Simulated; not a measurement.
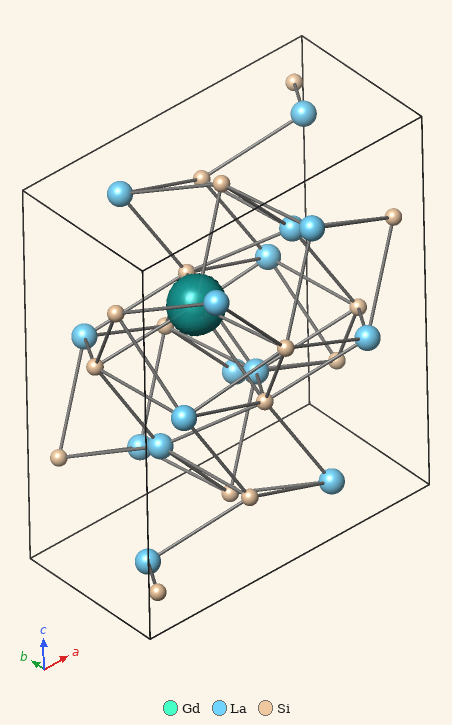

Figure. La15GdSi16 (cell with a defect). Isosurface of the spin density at +0.5 e/Å³ (teal), seen slightly off an axis. Sticks mark near contacts.

Spin-polarised.

All numbers below come from an electronic-structure code, DFT PBE, scalar-relativistic, plane waves, PAW.

```yaml
crystal:
  lattice:
    - [6.88885, 6.70558, 0.00000]
    - [-2.29628, 6.70558, -6.65096]
    - [-2.29628, 6.70558, 6.65096]
  atoms:
    - { symbol: Gd, position: [0.36207, 0.41552, 0.66552] }
    - { symbol: La, position: [0.86200, 0.66873, 0.91873] }
    - { symbol: La, position: [0.36294, 0.91789, 0.16789] }
    - { symbol: La, position: [0.86256, 0.16912, 0.41912] }
    - { symbol: La, position: [0.13709, 0.83033, 0.58283] }
    - { symbol: La, position: [0.63737, 0.08222, 0.83061] }
    - { symbol: La, position: [0.13709, 0.33283, 0.08033] }
    - { symbol: La, position: [0.63737, 0.58061, 0.33222] }
    - { symbol: La, position: [0.22442, 0.21056, 0.46056] }
    - { symbol: La, position: [0.72581, 0.46008, 0.71008] }
    - { symbol: La, position: [0.22336, 0.71007, 0.96007] }
    - { symbol: La, position: [0.72275, 0.96238, 0.21238] }
    - { symbol: La, position: [0.27616, 0.04003, 0.78879] }
    - { symbol: La, position: [0.77588, 0.28945, 0.03940] }
    - { symbol: La, position: [0.27616, 0.53879, 0.29003] }
    - { symbol: La, position: [0.77588, 0.78940, 0.53945] }
    - { symbol: Si, position: [0.45282, 0.21359, 0.14851] }
    - { symbol: Si, position: [0.95489, 0.46320, 0.39949] }
    - { symbol: Si, position: [0.45350, 0.70944, 0.65005] }
    - { symbol: Si, position: [0.95386, 0.96332, 0.90076] }
    - { symbol: Si, position: [0.04607, 0.03706, 0.10004] }
    - { symbol: Si, position: [0.54463, 0.28953, 0.35352] }
    - { symbol: Si, position: [0.04961, 0.53691, 0.60125] }
    - { symbol: Si, position: [0.54516, 0.78586, 0.84945] }
    - { symbol: Si, position: [0.04607, 0.85004, 0.28706] }
    - { symbol: Si, position: [0.54463, 0.10352, 0.53953] }
    - { symbol: Si, position: [0.04961, 0.35125, 0.78691] }
    - { symbol: Si, position: [0.54516, 0.59945, 0.03586] }
    - { symbol: Si, position: [0.45350, 0.40005, 0.95944] }
    - { symbol: Si, position: [0.95386, 0.65076, 0.21332] }
    - { symbol: Si, position: [0.45282, 0.89851, 0.46359] }
    - { symbol: Si, position: [0.95489, 0.14949, 0.71320] }
```

> Describe the spin distribution.

The spin density sits on Gd: +7.1 μB in one cell of 32 atoms: a single local moment. The cell of the calculation (32 atoms) carries 8.3 μB of net spin moment.

The PBE relaxation behind this (32 atoms in its input) took 4.9 min on 8 threads of Arm Neoverse V1, with a peak memory of 5.5 GiB. The command was `dft run input.yaml --threads 8 --pin off --max-ram 14336MiB --backend cpu --events-out ev --progress --plain --runs-dir out`. The host was shared with other jobs. The program was a development build.
